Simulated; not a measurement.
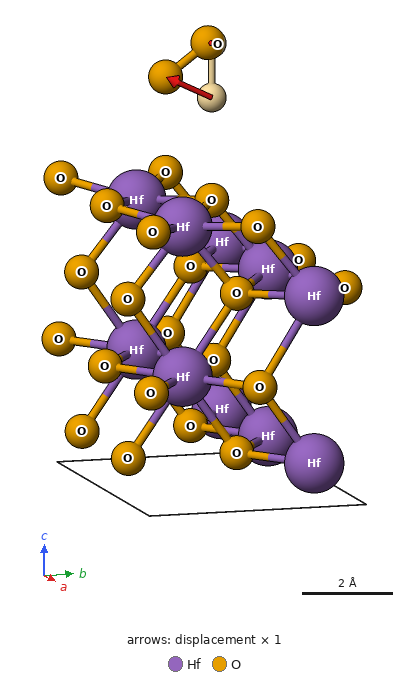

A constrained relaxation of a slab of composition Hf4O9 (cut from the Fm-3m phase). The starting structure is drawn faded, the final one solid; red arrows show the displacements, at their true length.

The picture is a ball-and-stick view of the cell of the calculation, outlined in the plane, without the vacuum (origin shifted), seen slightly off an axis.

Case: 1 O2 a cell, upright, over a top O site. The slab is the (1 1 0) face of HfO2 with O2 on it. 12 atoms are held fixed.

Theory: DFT PBE+D3(BJ), scalar-relativistic, plane waves, PAW.

Input file:
```yaml
crystal:
  lattice:
    - [7.1741418864, 0.0, 0.0]
    - [0.0, 5.0728843771, 0.0]
    - [0.0, 0.0, 24.6155064148]
  atoms:
    - { symbol: Hf, position: [0.25, 0.5, 0.3249983919] }
    - { symbol: Hf, position: [0.75, 0.5, 0.3249983919] }
    - { symbol: O, position: [0.5, 0.75, 0.3249983919] }
    - { symbol: O, position: [0.0, 0.75, 0.3249983919] }
    - { symbol: O, position: [0.5, 0.25, 0.3249983919] }
    - { symbol: O, position: [0.0, 0.25, 0.3249983919] }
    - { symbol: Hf, position: [0.5, 0.0, 0.3978604099] }
    - { symbol: Hf, position: [0.0, 0.0, 0.3978604099] }
    - { symbol: O, position: [0.75, 0.25, 0.3978604099] }
    - { symbol: O, position: [0.25, 0.25, 0.3978604099] }
    - { symbol: O, position: [0.75, 0.75, 0.3978604099] }
    - { symbol: O, position: [0.25, 0.75, 0.3978604099] }
    - { symbol: Hf, position: [0.75, 0.5, 0.4789071245] }
    - { symbol: Hf, position: [0.25, 0.5, 0.4789071245] }
    - { symbol: O, position: [0.0, 0.7477188765, 0.4722325923] }
    - { symbol: O, position: [0.5, 0.7477188765, 0.4722325923] }
    - { symbol: O, position: [0.0, 0.2522811235, 0.4722325923] }
    - { symbol: O, position: [0.5, 0.2522811235, 0.4722325923] }
    - { symbol: Hf, position: [0.0, 0.0, 0.5362583439] }
    - { symbol: Hf, position: [0.5, 0.0, 0.5362583439] }
    - { symbol: O, position: [0.25, 0.2406992881, 0.5463950089] }
    - { symbol: O, position: [0.75, 0.2406992881, 0.5463950089] }
    - { symbol: O, position: [0.25, 0.7593007119, 0.5463950089] }
    - { symbol: O, position: [0.75, 0.7593007119, 0.5463950089] }
    - { symbol: O, position: [0.25, 0.2406992881, 0.6406445425], spin: 2.0 }
    - { symbol: O, position: [0.25, 0.2406992881, 0.6908121068] }
basis:
  ecutwfc: 420
kpoints:
  mp_grid: { grid: [2, 3, 1] }
hamiltonian:
  xc: pbe
  dispersion: d3bj
scf:
  occupations: { method: gaussian, width: 0.05 }
output:
  forces: true
  eigenvalues: true
  populations: true
magnetization:
  spin_polarized: true
relax:
  adjacent_minimum: "off"
  f_tol: 0.04
  max_steps: 100
  constraints: [{ sites: [0, 1, 2, 3, 4, 5, 6, 7, 8, 9, 10, 11] }]
efield:
  axis: 3
  dipole_correction: true
  ramp_width: 0.04
```

Run as
```bash
dft run input.yaml --threads 8 --pin off --max-ram 20480MiB --backend cpu --events-out ev --progress --plain --runs-dir out
```

Q: Which element moves most?

A: Oxygen: up to 1.20 Å, against 0.02 Å for hafnium.

Q: What happened in the run?

A: The largest move is that of O25, 1.20 Å at 64° to the normal (+c side). Largest moves by element: O 1.20 Å, Hf 0.02 Å. The cell stays as it was. Among the contacts that change: Hf14–O21 2.119 → 2.100 Å, O11–Hf13 2.364 → 2.379 Å, Hf13–O22 2.119 → 2.107 Å, O25–O26 1.235 → 1.227 Å. The energy falls by 0.267 eV per cell of the calculation in 13 accepted moves (17 points after the start). The largest force component left free by the constraints goes from 1.2 to 0.026 eV/Å. The line search rejected the trial steps at points 6, 11, 13, 16 of the run, counted from 0. The forces were under the threshold at step 12 (counted from 0), but the run went on from there. The run may lie on a higher electronic state than the lowest, so the end point isn't shown to be the ground-state structure.

Limits of the set-up: the periodic images lie only 5.1 Å apart, so the values are limited by the cell's size.

Run time: a run of the PBE+D3(BJ) relaxation behind this (26 atoms in its input) needed 7.8 min of wall time on 8 threads of Intel Xeon 6975P-C (Granite Rapids), with a peak memory of 5 GiB. The host was shared with other jobs. The program was a development build.
